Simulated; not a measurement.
System: TePd, space group P6_3/mmc (No. 194).

The cell holds 4 atoms.

Computed with an electronic-structure code: volume and cell lengths of one structure relaxed by several density functionals; plane waves with PAW datasets, Γ-centred k mesh. All runs: no spin polarisation.

- occupations: Gaussian
- smearing width: 0.1 eV

The space group named is that of the starting cell.

Predict the volume by functional. The cases: PBE; PBEsol; PBE+D3(BJ).

PBEsol gives 21.02 Å³/atom, PBE+D3(BJ) 21.18 Å³/atom and PBE 22.08 Å³/atom.

| functional | volume (Å³/atom) |
| --- | --- |
| PBE | 22.08 |
| PBEsol | 21.02 |
| PBE+D3(BJ) | 21.18 |

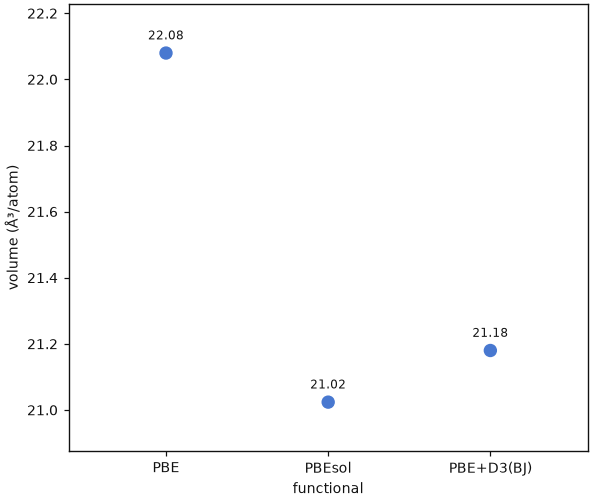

Run times: 3 of the runs behind this (inputs of 4 atoms) took 99 s to 1.8 min of wall time each, on one thread of Arm Neoverse V1. The hosts were shared, and the program was a development build.
